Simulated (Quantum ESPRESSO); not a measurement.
# Electronic-structure run of Fe (part 1 of 2)

The run: band-structure run of Fe (2 atoms in the cell). Method and program: Kohn-Sham DFT of a periodic cell, PBEsol, PseudoDojo 0.4.1 SR PBEsol standard, spin-polarised (Quantum ESPRESSO 7.5).

The structure derives from a Materials Project entry.

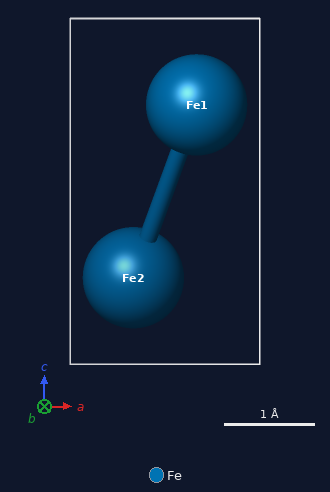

*The structure (ball-and-stick view of the cell of the calculation, along the b axis; atoms are numbered from 1 in the order of the input).*

Input file:
```
&CONTROL
  calculation = 'scf'
  prefix = 'pwscf'
  outdir = './tmp'
  pseudo_dir = './pseudo'
  tprnfor = .true.
  tstress = .true.
  disk_io = 'low'
/
&SYSTEM
  ibrav = 0
  nat = 2
  ntyp = 1
  ecutwfc = 90
  nbnd = 27
  occupations = 'smearing'
  smearing = 'fd'
  degauss = 0.00367493
  nspin = 2
  starting_magnetization(1) = 0.1875
/
&ELECTRONS
  conv_thr = 4d-10
  electron_maxstep = 120
  mixing_beta = 0.3
/
ATOMIC_SPECIES
Fe    55.8450 Fe.upf
CELL_PARAMETERS angstrom
   2.4341575853    0.0000000000    0.0000000000
  -1.2170787927    2.1080423057    0.0000000000
   0.0000000000    0.0000000000    3.8419344700
ATOMIC_POSITIONS crystal
Fe     0.6666666667    0.3333333333    0.7500000000
Fe     0.3333333333    0.6666666667    0.2500000000
K_POINTS automatic
12 12 7 0 0 0
```

File bands.in:
```
&CONTROL
  calculation = 'bands'
  prefix = 'pwscf'
  outdir = './tmp'
  pseudo_dir = './pseudo'
  disk_io = 'low'
  verbosity = 'high'
/
&SYSTEM
  ibrav = 0
  nat = 2
  ntyp = 1
  ecutwfc = 90
  nbnd = 27
  occupations = 'smearing'
  smearing = 'fd'
  degauss = 0.00367493
  nspin = 2
  starting_magnetization(1) = 0.1875
/
&ELECTRONS
  conv_thr = 1d-08
  electron_maxstep = 120
  mixing_beta = 0.3
  diago_full_acc = .true.
/
ATOMIC_SPECIES
Fe    55.8450 Fe.upf
CELL_PARAMETERS angstrom
   2.4341575853    0.0000000000    0.0000000000
  -1.2170787927    2.1080423057    0.0000000000
   0.0000000000    0.0000000000    3.8419344700
ATOMIC_POSITIONS crystal
Fe     0.6666666667    0.3333333333    0.7500000000
Fe     0.3333333333    0.6666666667    0.2500000000
K_POINTS crystal
60
 0.0000000000  0.0000000000  0.0000000000 1
 0.0714285714  0.0000000000  0.0000000000 1
 0.1428571429  0.0000000000  0.0000000000 1
 0.2142857143  0.0000000000  0.0000000000 1
 0.2857142857  0.0000000000  0.0000000000 1
 0.3571428571  0.0000000000  0.0000000000 1
 0.4285714286  0.0000000000  0.0000000000 1
 0.5000000000  0.0000000000  0.0000000000 1
 0.4583333333  0.0833333333  0.0000000000 1
 0.4166666667  0.1666666667  0.0000000000 1
 0.3750000000  0.2500000000  0.0000000000 1
 0.3333333333  0.3333333333  0.0000000000 1
 0.2962962963  0.2962962963  0.0000000000 1
 0.2592592593  0.2592592593  0.0000000000 1
 0.2222222222  0.2222222222  0.0000000000 1
 0.1851851852  0.1851851852  0.0000000000 1
 0.1481481481  0.1481481481  0.0000000000 1
 0.1111111111  0.1111111111  0.0000000000 1
 0.0740740741  0.0740740741  0.0000000000 1
 0.0370370370  0.0370370370  0.0000000000 1
 0.0000000000  0.0000000000  0.0000000000 1
 0.0000000000  0.0000000000  0.1250000000 1
 0.0000000000  0.0000000000  0.2500000000 1
 0.0000000000  0.0000000000  0.3750000000 1
 0.0000000000  0.0000000000  0.5000000000 1
 0.0625000000  0.0000000000  0.5000000000 1
 0.1250000000  0.0000000000  0.5000000000 1
 0.1875000000  0.0000000000  0.5000000000 1
 0.2500000000  0.0000000000  0.5000000000 1
 0.3125000000  0.0000000000  0.5000000000 1
 0.3750000000  0.0000000000  0.5000000000 1
 0.4375000000  0.0000000000  0.5000000000 1
 0.5000000000  0.0000000000  0.5000000000 1
 0.4666666667  0.0666666667  0.5000000000 1
 0.4333333333  0.1333333333  0.5000000000 1
 0.4000000000  0.2000000000  0.5000000000 1
 0.3666666667  0.2666666667  0.5000000000 1
 0.3333333333  0.3333333333  0.5000000000 1
 0.3030303030  0.3030303030  0.5000000000 1
 0.2727272727  0.2727272727  0.5000000000 1
 0.2424242424  0.2424242424  0.5000000000 1
 0.2121212121  0.2121212121  0.5000000000 1
 0.1818181818  0.1818181818  0.5000000000 1
 0.1515151515  0.1515151515  0.5000000000 1
 0.1212121212  0.1212121212  0.5000000000 1
 0.0909090909  0.0909090909  0.5000000000 1
 0.0606060606  0.0606060606  0.5000000000 1
 0.0303030303  0.0303030303  0.5000000000 1
 0.0000000000  0.0000000000  0.5000000000 1
 0.5000000000  0.0000000000  0.5000000000 1
 0.5000000000  0.0000000000  0.3750000000 1
 0.5000000000  0.0000000000  0.2500000000 1
 0.5000000000  0.0000000000  0.1250000000 1
 0.5000000000  0.0000000000  0.0000000000 1
 0.3333333333  0.3333333333  0.0000000000 1
 0.3333333333  0.3333333333  0.1000000000 1
 0.3333333333  0.3333333333  0.2000000000 1
 0.3333333333  0.3333333333  0.3000000000 1
 0.3333333333  0.3333333333  0.4000000000 1
 0.3333333333  0.3333333333  0.5000000000 1
```

Hardware: 1 thread of Intel Xeon @ 2.70GHz, 189 GiB of memory available, shared host.

Command:
```bash
OMP_NUM_THREADS=1 pw.x -in pw.in > pw.out
OMP_NUM_THREADS=1 pw.x -in bands.in > bands.out
```

What the program printed:
```
This program is part of the open-source Quantum ESPRESSO suite
     for quantum simulation of materials; please cite
         "P. Giannozzi et al., J. Phys.:Condens. Matter 21 395502 (2009);
         "P. Giannozzi et al., J. Phys.:Condens. Matter 29 465901 (2017);
         "P. Giannozzi et al., J. Chem. Phys. 152 154105 (2020);
          URL
     in publications or presentations arising from this work. More details at

     Message from routine setup:
     using ibrav=0 with symmetry is DISCOURAGED, use correct ibrav instead

     G-vector sticks info
     --------------------
     sticks:   dense  smooth     PW     G-vecs:    dense   smooth      PW
     Sum         517     517    163                15319    15319    2599

     Using Slab Decomposition

     bravais-lattice index     =            0
     lattice parameter (alat)  =       4.5999  a.u.
     unit-cell volume          =     133.0377 (a.u.)^3
     number of atoms/cell      =            2
     number of atomic types    =            1
     number of electrons       =        32.00
     number of Kohn-Sham states=           27
     kinetic-energy cutoff     =      90.0000  Ry
     charge density cutoff     =     360.0000  Ry
     scf convergence threshold =      4.0E-10
     mixing beta               =       0.3000
     number of iterations used =            8  plain     mixing
     Exchange-correlation= PBESOL
                           (   1   4  10   8   0   0   0)

     celldm(1)=   4.599891  celldm(2)=   0.000000  celldm(3)=   0.000000
     celldm(4)=   0.000000  celldm(5)=   0.000000  celldm(6)=   0.000000

     crystal axes: (cart. coord. in units of alat)
               a(1) = (   1.000000   0.000000   0.000000 )
               a(2) = (  -0.500000   0.866025   0.000000 )
               a(3) = (   0.000000   0.000000   1.578343 )

     reciprocal axes: (cart. coord. in units 2 pi/alat)
               b(1) = (  1.000000  0.577350 -0.000000 )
               b(2) = (  0.000000  1.154701  0.000000 )
               b(3) = (  0.000000 -0.000000  0.633576 )

     PseudoPot. # 1 for Fe read from file:
     Fe.upf
     Pseudo is Norm-conserving + core correction, Zval = 16.0
     Generated using ONCVPSP code by D. R. Hamann
     Using radial grid of 1426 points,  6 beta functions with:
                l(1) =   0
                l(2) =   0
                l(3) =   1
                l(4) =   1
                l(5) =   2
                l(6) =   2

     atomic species   valence    mass     pseudopotential
     Fe               16.00    55.84500     Fe( 1.00)

     Starting magnetic structure
     atomic species   magnetization
     Fe              0.188

     24 Sym. Ops., with inversion, found (12 have fractional translation)

   Cartesian axes

     site n.     atom                  positions (alat units)
         1        Fe     tau(   1) = (   0.5000000   0.2886751   1.1837569  )
         2        Fe     tau(   2) = (  -0.0000000   0.5773503   0.3945856  )

     number of k points=    76  Fermi-Dirac smearing, width (Ry)=  0.0037
                       cart. coord. in units 2pi/alat
        k(    1) = (   0.0000000   0.0000000   0.0000000), wk =   0.0009921
        k(    2) = (   0.0000000   0.0000000   0.0905109), wk =   0.0019841
        k(    3) = (   0.0000000   0.0000000   0.1810217), wk =   0.0019841
        k(    4) = (   0.0000000   0.0000000   0.2715326), wk =   0.0019841
        k(    5) = (   0.0000000   0.0962250   0.0000000), wk =   0.0059524
        k(    6) = (   0.0000000   0.0962250   0.0905109), wk =   0.0119048
        k(    7) = (   0.0000000   0.0962250   0.1810217), wk =   0.0119048
        k(    8) = (   0.0000000   0.0962250   0.2715326), wk =   0.0119048
        k(    9) = (   0.0000000   0.1924501   0.0000000), wk =   0.0059524
        k(   10) = (   0.0000000   0.1924501   0.0905109), wk =   0.0119048
        k(   11) = (   0.0000000   0.1924501   0.1810217), wk =   0.0119048
        k(   12) = (   0.0000000   0.1924501   0.2715326), wk =   0.0119048
        k(   13) = (   0.0000000   0.2886751   0.0000000), wk =   0.0059524
        k(   14) = (   0.0000000   0.2886751   0.0905109), wk =   0.0119048
        k(   15) = (   0.0000000   0.2886751   0.1810217), wk =   0.0119048
        k(   16) = (   0.0000000   0.2886751   0.2715326), wk =   0.0119048
        k(   17) = (   0.0000000   0.3849002   0.0000000), wk =   0.0059524
        k(   18) = (   0.0000000   0.3849002   0.0905109), wk =   0.0119048
        k(   19) = (   0.0000000   0.3849002   0.1810217), wk =   0.0119048
        k(   20) = (   0.0000000   0.3849002   0.2715326), wk =   0.0119048
        k(   21) = (   0.0000000   0.4811252   0.0000000), wk =   0.0059524
        k(   22) = (   0.0000000   0.4811252   0.0905109), wk =   0.0119048
        k(   23) = (   0.0000000   0.4811252   0.1810217), wk =   0.0119048
        k(   24) = (   0.0000000   0.4811252   0.2715326), wk =   0.0119048
        k(   25) = (   0.0000000  -0.5773503   0.0000000), wk =   0.0029762
        k(   26) = (   0.0000000  -0.5773503   0.0905109), wk =   0.0059524
        k(   27) = (   0.0000000  -0.5773503   0.1810217), wk =   0.0059524
        k(   28) = (   0.0000000  -0.5773503   0.2715326), wk =   0.0059524
        k(   29) = (   0.0833333   0.1443376   0.0000000), wk =   0.0059524
        k(   30) = (   0.0833333   0.1443376   0.0905109), wk =   0.0119048
        k(   31) = (   0.0833333   0.1443376   0.1810217), wk =   0.0119048
        k(   32) = (   0.0833333   0.1443376   0.2715326), wk =   0.0119048
        k(   33) = (   0.0833333   0.2405626   0.0000000), wk =   0.0119048
        k(   34) = (   0.0833333   0.2405626   0.0905109), wk =   0.0238095
        k(   35) = (   0.0833333   0.2405626   0.1810217), wk =   0.0238095
        k(   36) = (   0.0833333   0.2405626   0.2715326), wk =   0.0238095
        k(   37) = (   0.0833333   0.3367877   0.0000000), wk =   0.0119048
        k(   38) = (   0.0833333   0.3367877   0.0905109), wk =   0.0238095
        k(   39) = (   0.0833333   0.3367877   0.1810217), wk =   0.0238095
        k(   40) = (   0.0833333   0.3367877   0.2715326), wk =   0.0238095
        k(   41) = (   0.0833333   0.4330127   0.0000000), wk =   0.0119048
        k(   42) = (   0.0833333   0.4330127   0.0905109), wk =   0.0238095
        k(   43) = (   0.0833333   0.4330127   0.1810217), wk =   0.0238095
        k(   44) = (   0.0833333   0.4330127   0.2715326), wk =   0.0238095
        k(   45) = (   0.0833333   0.5292377   0.0000000), wk =   0.0119048
        k(   46) = (   0.0833333   0.5292377   0.0905109), wk =   0.0238095
        k(   47) = (   0.0833333   0.5292377   0.1810217), wk =   0.0238095
        k(   48) = (   0.0833333   0.5292377   0.2715326), wk =   0.0238095
        k(   49) = (   0.1666667   0.2886751   0.0000000), wk =   0.0059524
        k(   50) = (   0.1666667   0.2886751   0.0905109), wk =   0.0119048
        k(   51) = (   0.1666667   0.2886751   0.1810217), wk =   0.0119048
        k(   52) = (   0.1666667   0.2886751   0.2715326), wk =   0.0119048
        k(   53) = (   0.1666667   0.3849002   0.0000000), wk =   0.0119048
        k(   54) = (   0.1666667   0.3849002   0.0905109), wk =   0.0238095
        k(   55) = (   0.1666667   0.3849002   0.1810217), wk =   0.0238095
        k(   56) = (   0.1666667   0.3849002   0.2715326), wk =   0.0238095
        k(   57) = (   0.1666667   0.4811252   0.0000000), wk =   0.0119048
        k(   58) = (   0.1666667   0.4811252   0.0905109), wk =   0.0238095
        k(   59) = (   0.1666667   0.4811252   0.1810217), wk =   0.0238095
        k(   60) = (   0.1666667   0.4811252   0.2715326), wk =   0.0238095
        k(   61) = (   0.1666667   0.5773503   0.0000000), wk =   0.0059524
        k(   62) = (   0.1666667   0.5773503   0.0905109), wk =   0.0119048
        k(   63) = (   0.1666667   0.5773503   0.1810217), wk =   0.0119048
        k(   64) = (   0.1666667   0.5773503   0.2715326), wk =   0.0119048
        k(   65) = (   0.2500000   0.4330127   0.0000000), wk =   0.0059524
        k(   66) = (   0.2500000   0.4330127   0.0905109), wk =   0.0119048
        k(   67) = (   0.2500000   0.4330127   0.1810217), wk =   0.0119048
        k(   68) = (   0.2500000   0.4330127   0.2715326), wk =   0.0119048
        k(   69) = (   0.2500000   0.5292377   0.0000000), wk =   0.0119048
        k(   70) = (   0.2500000   0.5292377   0.0905109), wk =   0.0238095
        k(   71) = (   0.2500000   0.5292377   0.1810217), wk =   0.0238095
        k(   72) = (   0.2500000   0.5292377   0.2715326), wk =   0.0238095
        k(   73) = (   0.3333333   0.5773503   0.0000000), wk =   0.0019841
        k(   74) = (   0.3333333   0.5773503   0.0905109), wk =   0.0039683
        k(   75) = (   0.3333333   0.5773503   0.1810217), wk =   0.0039683
        k(   76) = (   0.3333333   0.5773503   0.2715326), wk =   0.0039683

     Dense  grid:    15319 G-vectors     FFT dimensions: (  27,  27,  48)

     Generating pointlists ...
     new r_m :   0.4033 (alat units)  1.8554 (a.u.) for type    1

     Initial potential from superposition of free atoms

     starting charge      31.9993, renormalised to      32.0000
     Starting wfcs are   20 randomized atomic wfcs +    7 random wfcs

     Self-consistent Calculation

     iteration #  1     ecut=    90.00 Ry     beta= 0.30
     Davidson diagonalization with overlap
     ethr =  1.00E-02,  avg # of iterations =  4.0

     Threshold (ethr) on eigenvalues was too large:
     Diagonalizing with lowered threshold

     Davidson diagonalization with overlap
     ethr =  3.40E-04,  avg # of iterations =  1.3

     total energy              =    -500.78990386 Ry
     estimated scf accuracy    <       0.10976011 Ry

     total magnetization       =     4.23 Bohr mag/cell
     absolute magnetization    =     4.24 Bohr mag/cell

     iteration #  2     ecut=    90.00 Ry     beta= 0.30
     Davidson diagonalization with overlap
     ethr =  3.43E-04,  avg # of iterations =  1.1

     total energy              =    -500.80781030 Ry
     estimated scf accuracy    <       0.03328668 Ry

     total magnetization       =     4.18 Bohr mag/cell
     absolute magnetization    =     4.21 Bohr mag/cell

     iteration #  3     ecut=    90.00 Ry     beta= 0.30
     Davidson diagonalization with overlap
     ethr =  1.04E-04,  avg # of iterations =  1.2
```

Timing: the PBEsol band structure behind this (2 atoms in its input) needed 6 min of wall time on one thread of Intel Xeon at 2.7 GHz. The machine was shared with other jobs.
